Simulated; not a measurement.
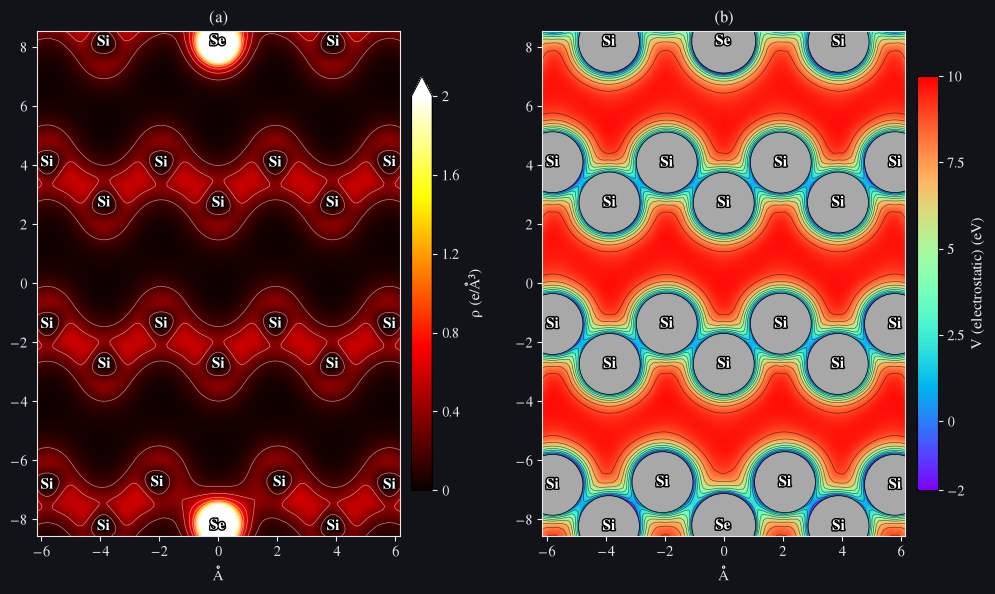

Figure 1: Si53Se (cell charge +1, with a compensating background) (cell with a defect). (a) valence charge density (pseudo); (b) electrostatic potential (local pseudopotential plus Hartree) felt by an electron on the (101̄) plane of the calculation cell. Grey discs cover the atomic cores in the potential map.

Spin-polarised.

Level of theory: DFT PBE, scalar-relativistic, plane waves, PAW.

In a PAW calculation such maps are meaningful between the atoms, not at the nuclei.

Si53Se (cell charge +1, with a compensating background) (cell with a defect), 54 atoms, a = 11.60 Å, b = 11.60 Å, c = 11.60 Å, α = 60.00°, β = 60.00°, γ = 60.00°.

What does the map show?

Answer.
- Atoms in the plane: Se and Si.
- Si–Si (2.35 Å): ρ is about 0.58 e/Å³ halfway.
- Si–Se (2.54 Å): the density is about 0.45 e/Å³ at the midpoint.
- Between the atoms the lowest density in this plane is 0.02 e/Å³.
- Outside the cores the potential energy rises away from the atoms and is highest about 2.3 Å from the nearest atoms; its zero is arbitrary.

Cost: a run of the PBE relaxation behind this (54 atoms in its input) took 2.8 min of wall time on 4 threads of Intel Xeon Platinum 8488C (Sapphire Rapids), with a peak memory of 5.6 GiB. The host was shared, so the time is rough. The program was a development build.
